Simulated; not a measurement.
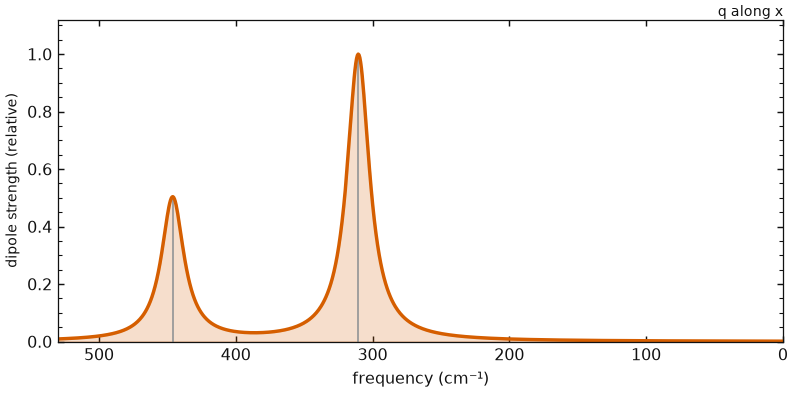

Plotted: polar optical modes, transverse and longitudinal, approaching the zone centre along x for MgS, space group Fm-3m (No. 225). Lines are broadened by Lorentzians of 20 cm⁻¹ full width; the spectrum is scaled to its strongest line.

Structure:
```xyz
2
Lattice="0.0000 2.5077 2.5077 2.5077 0.0000 2.5077 2.5077 2.5077 0.0000" Properties=species:S:1:pos:R:3 pbc="T T T"
Mg    0.0000    0.0000    0.0000
S     2.5077    2.5077    2.5077
```

Computed with an electronic-structure code: optical phonons of an insulator on the approach to the zone centre along x, y and z with the field of polar modes, imaginary frequencies are negative; plane waves with PAW datasets. Level: PBE, no spin polarisation.

- wave cutoff: 420 eV
- k mesh: 8×8×8
- occupations: fixed
- pressure: 12 GPa

> Which of the stronger lines are transverse and which longitudinal?

The transverse (TO, twofold) lines lie at 310.4 and the longitudinal (LO) ones at 446.1 cm⁻¹, the same along x, y and z by the cubic symmetry.

The computed values:

```csv
at,frequency (cm⁻¹),degeneracy,dipole strength ((D/Å)²/amu)
x,310.4,2,16.6
x,446.1,1,8.28
```

The PBE phonon run behind this took 26 s of wall time on one thread of Intel Xeon Platinum 8259CL (Skylake/Cascade Lake), with a peak memory of 0.47 GiB. The command was `dft run input.yaml --threads 1 --pin off --max-ram 1228MiB --backend cpu --events-out ev --progress --plain --runs-dir out`. The host was shared, so the time is rough. The program was a development build.
